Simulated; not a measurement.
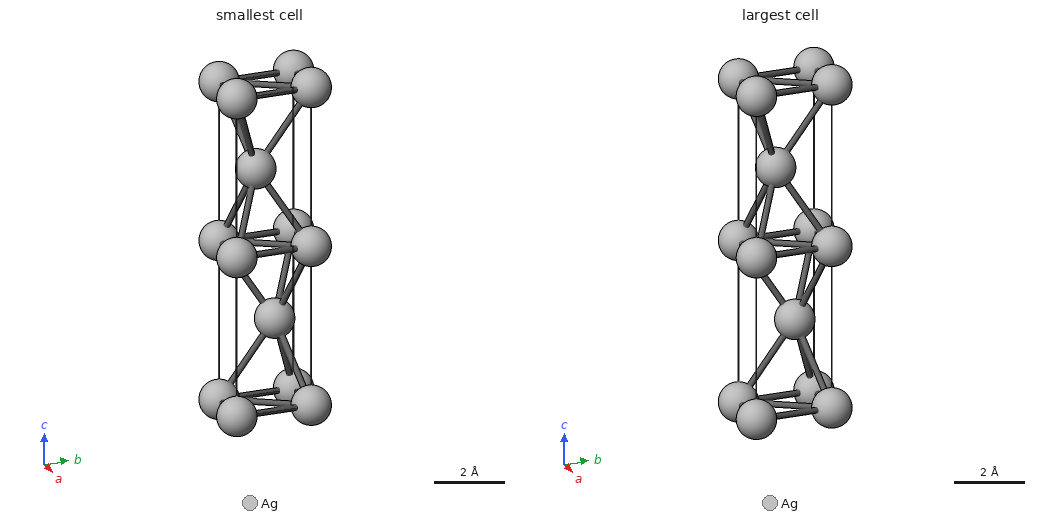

Ag, double hexagonal close-packed (α-La type), space group P6₃/mmc (No. 194), relaxed (cell and atoms, zero pressure) with four choices of dispersion term on top of PBEsol; the smallest and the largest of the relaxed conventional cells are drawn to one scale (sticks follow a distance rule). The start was a structure as deposited in the Crystallography Open Database. This isn't the form of Ag at room conditions, which is fcc.

Alike in all runs: unnamed code; functional PBEsol; potentials built-in PAW; cutoff 420 eV; k mesh 11 × 11 × 3 on the run's cell of 4 atoms; occupations fermi-dirac, width 0.05 eV; no spin polarisation; no spin-orbit coupling. All runs are metallic.

```tsv
level	volume (Å³/atom)	a (Å)	c (Å)
D4	16.25	2.830	9.367
D3(BJ)-ATM	?	?	?
none	16.66	2.853	9.453
D3(BJ)	15.93	2.813	9.298
```

Question: What does D3(BJ)-ATM give?

Answer: Volume 16.10 Å³/atom; a 2.822 Å; c 9.335 Å. That is between D3(BJ) and D4 in volume.

Question: Order the levels by the relaxed volume, smallest first.

Answer: D3(BJ) (15.93 Å³/atom), D3(BJ)-ATM (16.10 Å³/atom), D4 (16.25 Å³/atom), none (16.66 Å³/atom). Rows within a few tenths of a per cent can't be told apart.

Caveat: the plane-wave basis is chosen anew once the cell has moved, so the energies of steps on either side of that aren't comparable; the relaxed volumes lie -12 to -8 % from the starting cell; pairwise dispersion terms can overbind metals strongly.

Run times: 4 timed runs behind this (inputs of 4 atoms) took 45 to 50 s of wall time each, on 2 threads of Intel Xeon at 2.5 GHz (Skylake/Cascade Lake). For example: PBEsol+D4 cell relaxation, 45 s; PBEsol+D3(BJ) cell relaxation, 46 s; PBEsol cell relaxation, 47 s. Each time covers all that its run computed. The hosts were shared, and the program was a development build.
